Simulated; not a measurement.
System: AgI.

Space group Fm-3m. The cell comes from a database of computed structures, not from a measurement.

```
CELL_PARAMETERS angstrom
6.16900 0.00000 0.00000
0.00000 6.16900 0.00000
0.00000 0.00000 6.16900
ATOMIC_POSITIONS crystal
Ag 0.00000 0.00000 0.00000
Ag 0.50000 0.50000 0.00000
Ag 0.50000 0.00000 0.50000
Ag 0.00000 0.50000 0.50000
I 0.50000 0.00000 0.00000
I 0.00000 0.50000 0.00000
I 0.00000 0.00000 0.50000
I 0.50000 0.50000 0.50000
```

Method: DFT PBE, scalar-relativistic, plane waves, PAW.

How does the converged density differ from a superposition of free atoms?

Ag–I (3.08 Å): Δρ is +0.02 e/Å³ at the midpoint.
- Over the whole cell, outside the masked cores, the largest gain, 0.03 e/Å³, lies 1.3 Å from an iodine nucleus and 1.8 Å from a silver one, and the largest loss lies at the edge of the masked core of Ag.
- The rearranged charge, half the integral of |Δρ|, is about 0.10 e an atom.
- Bader charges: Ag +0.34 and I −0.34 e.

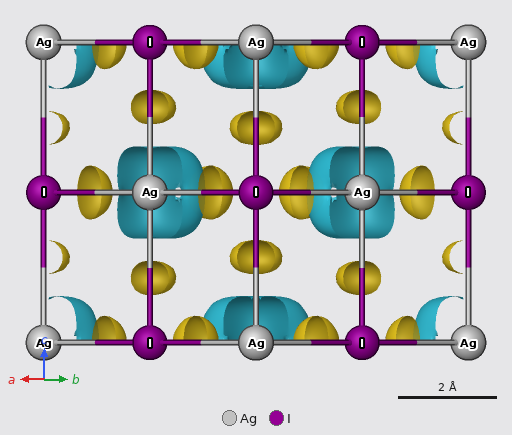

Computed deformation density: yellow surfaces at +0.015 and cyan ones at −0.015 e/Å³, in the conventional cell seen along [110] (the regions close to the nuclei are left out).

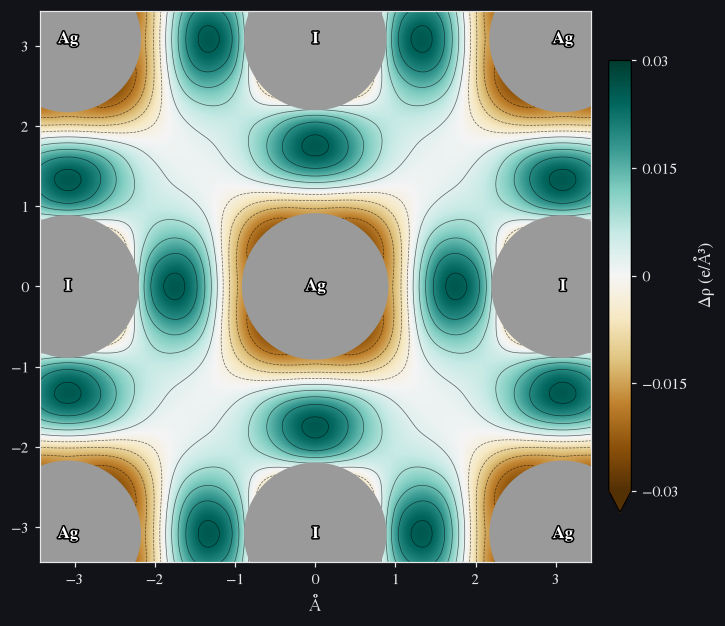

Computed deformation density: a map on the (010) plane of the conventional cell, with grey discs over the atomic cores.

Cores are masked to 0.9 Å (Ag) and 0.9 Å (I).

The plotted fields are those of the smooth pseudo-waves, so they aren't physical inside the PAW spheres.

The run behind this (2 atoms in its input) took 9.4 s of wall time on one thread of Arm Neoverse V1, with a peak memory of 0.33 GiB. Launch command: `dft run input.yaml --threads 1 --pin off --max-ram 2560MiB --backend cpu --events-out ev --progress --plain --runs-dir out`. The host was shared, and the program was a development build.
